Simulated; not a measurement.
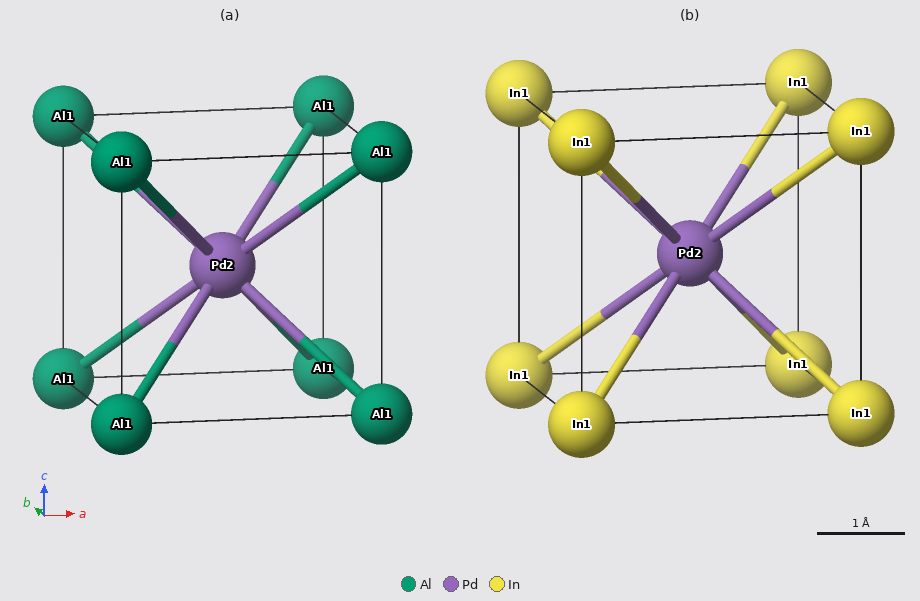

Left: solid AlPd (set up in Pm-3m). Right: the same structure after one change, at the same scale. Style: ball-and-stick. Shown: the cell of the calculation, slightly off an axis.

Theory: DFT PBE, scalar-relativistic, plane waves, PAW. Set-up: plane-wave cutoff 420 eV; k-point mesh 14 × 14 × 14; occupations gaussian; smearing width 0.1 eV; no spin polarisation.

**What distinguishes the right structure from the left one?**

Every aluminium atom is replaced by indium, which gives InPd. Cell and atoms are relaxed again (to zero pressure within 0.1 GPa, forces under 0.01 eV/Å).

**What does the change do?**

The volume per atom goes from 14.56 to 18.05 Å³. The volume changes by +24.0 %, with a = b = c 3.077 → 3.305 Å (+7.4 %). The space group stays Pm-3m (No. 221).

Of two of the runs behind this (PBE cell relaxation; inputs of 2 atoms), the shorter took 10 s of wall time and the longer 27 s, on one thread of Arm Neoverse V2 (where recorded). Some hosts were shared, and the program was a development build.
